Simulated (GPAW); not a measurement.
Input of the run:

```python
import numpy as np
from ase import Atoms
from ase.dft.bandgap import bandgap
from ase.io import write
from ase.units import GPa
from gpaw import GPAW, PW
from gpaw.spinorbit import soc_eigenstates

atoms = Atoms(['Te', 'Te', 'Te', 'Te', 'Mo', 'Mo'],
              cell=[[3.5182, 0.0, 0.0],
                    [-1.7591, 3.0468505756, 0.0],
                    [0.0, 0.0, 13.9736]],
              scaled_positions=[[0.6666666667, 0.3333333333, 0.379],
                                [0.3333333333, 0.6666666667, 0.879],
                                [0.6666666667, 0.3333333333, 0.121],
                                [0.3333333333, 0.6666666667, 0.621],
                                [0.6666666667, 0.3333333333, 0.75],
                                [0.3333333333, 0.6666666667, 0.25]],
              pbc=True)

calc = GPAW(mode=PW(600),
            xc='PBE',
            kpts={'size': (5, 5, 2), 'gamma': True},
            occupations={'name': 'fermi-dirac', 'width': 0.05},
            nbands=46,
            convergence={'density': 1e-05, 'energy': 1e-05},
            maxiter=150,
            txt='gpaw.txt')
atoms.calc = calc
energy = atoms.get_potential_energy()
forces = atoms.get_forces()
stress = atoms.get_stress()
calc.write('gs.gpw')
write('result.traj', atoms)
print(f'Energy: {energy:.6f} eV')
print('Forces (eV/A):')
print(forces.round(4))
print('Stress (GPa):', (stress / GPa).round(3))
print('Fermi level:', round(calc.get_fermi_level(), 4), 'eV')
print(f'Gap: {bandgap(calc)[0]:.4f} eV, direct: {bandgap(calc, direct=True)[0]:.4f} eV')

path = atoms.cell.bandpath('GMKGALHA,LM,KH', npoints=80, eps=1e-4)
bs_calc = calc.fixed_density(kpts=path, symmetry='off', nbands=73,
                             convergence={'bands': 'CBM+6.0', 'eigenstates': 1e-6}, txt='bands.txt')
bs = bs_calc.band_structure()
bs.write('bs.json')
print(f'Gap on the path: {bandgap(bs_calc)[0]:.4f} eV')

soc = soc_eigenstates(bs_calc, theta=90, phi=0)
np.savetxt('soc_bands.dat', soc.eigenvalues(), fmt='%.4f')
mesh = soc_eigenstates('gs.gpw', theta=90, phi=0)
np.savetxt('soc_mesh.dat', mesh.eigenvalues(), fmt='%.4f')
print('Fermi level with spin-orbit coupling:', round(mesh.fermi_level, 4), 'eV')
```

System: MoTe$_{2}$, space group P6_3/mmc (No. 194), 6 atoms in the cell.

Computed with GPAW: PBE, GPAW PAW data sets (gpaw-data 1.2.1), spin-orbit coupling, no magnetisation, 5×5×2 k mesh, 600 eV cutoff.

What does the calculation give for the electronic structure? The path is Γ–M–K–Γ–A–L–H–A|L–M|K–H.

A semiconductor. The gap along this path is 0.69 eV and indirect, from the valence-band top at Γ to the conduction-band bottom between K and Γ; the smallest direct gap is 0.95 eV, at K. At K the top valence band lies only 0.04 eV lower. The top valence band spans 0.9 eV and the lowest conduction band 1.9 eV. The direct gaps are 2.65 eV at A, 2.51 eV at Γ and 0.95 eV at K.

The k mesh is coarse. Spin-orbit coupling was added after a scalar SCF, so levels and gaps hold it while energy, forces, pressure and moments don't. This program's spin-orbit splittings come out too wide for heavy elements. LDA, GGA and most meta-GGA functionals understate gaps.

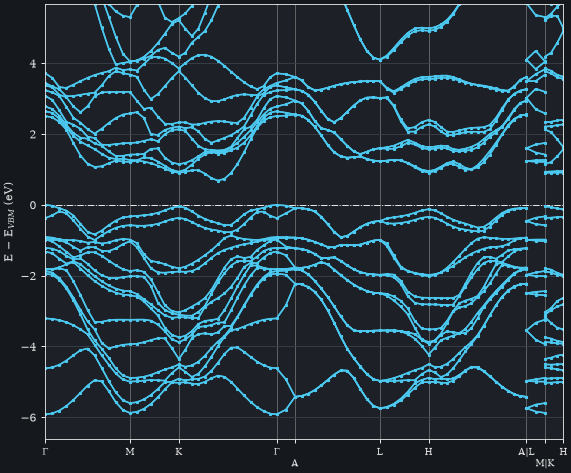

Band structure. Energies are counted from the top of the valence band.

The PBE band structure behind this (6 atoms in its input) took 5.4 min (wall time) on one thread of Arm Neoverse V1. The host was shared with other jobs, which can slow a run.
